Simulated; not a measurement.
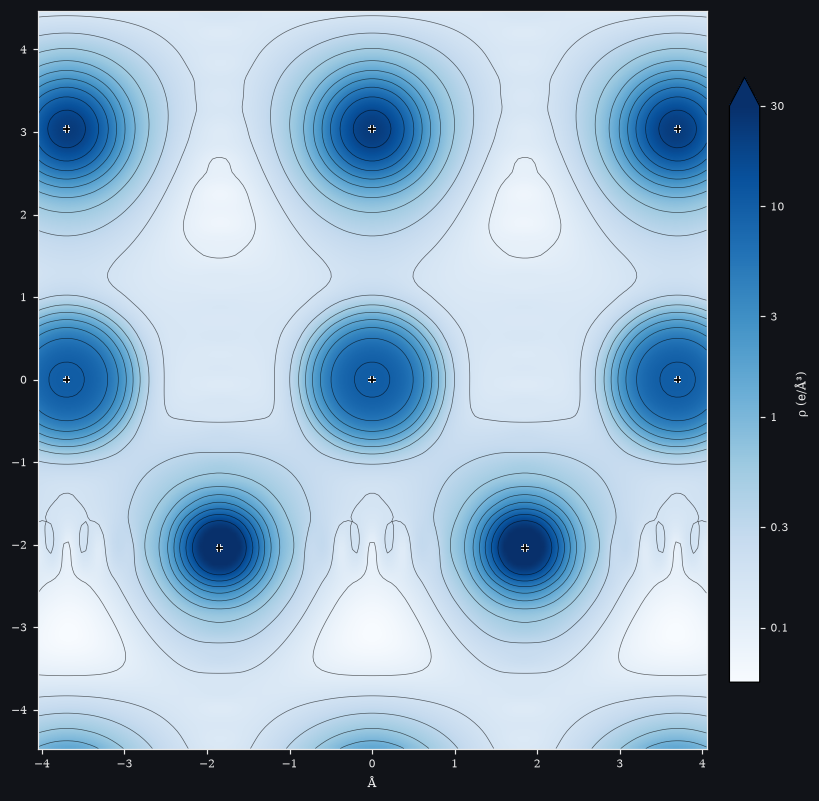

The valence electron density on a plane through atoms (crosses mark nuclei in the plane).

Method: DFT r2SCAN, scalar-relativistic, plane waves, PAW.

Candidates:
A. TiGeSb, a = 3.70 Å, b = 3.70 Å, c = 8.24 Å, α = 90.00°, β = 90.00°, γ = 90.00°. Space group P4/nmm; computed without spin polarisation.
B. ZrIr2, a = 7.38 Å, b = 7.38 Å, c = 7.38 Å, α = 90.00°, β = 90.00°, γ = 90.00°. Space group Fd-3m; computed without spin polarisation.

Q: Which candidate gave the map?

A: Candidate A: TiGeSb on the (100) plane of the conventional cell, which holds Ti, Ge and Sb. Ti–Ge (2.75 Å): ρ is about 0.27 e/Å³ halfway. Ti–Sb (3.04 Å): the density is about 0.23 e/Å³ at the midpoint, with its minimum of 0.2 e/Å³ about 1.3 Å from Ti.

Of two timed runs behind this (r2SCAN cell relaxation; inputs of 6 atoms), the shorter took 90 s of wall time and the longer 7.3 min, on one thread of Arm Neoverse V1 or Arm Neoverse V2. The hosts were shared with other jobs. The program was a development build.
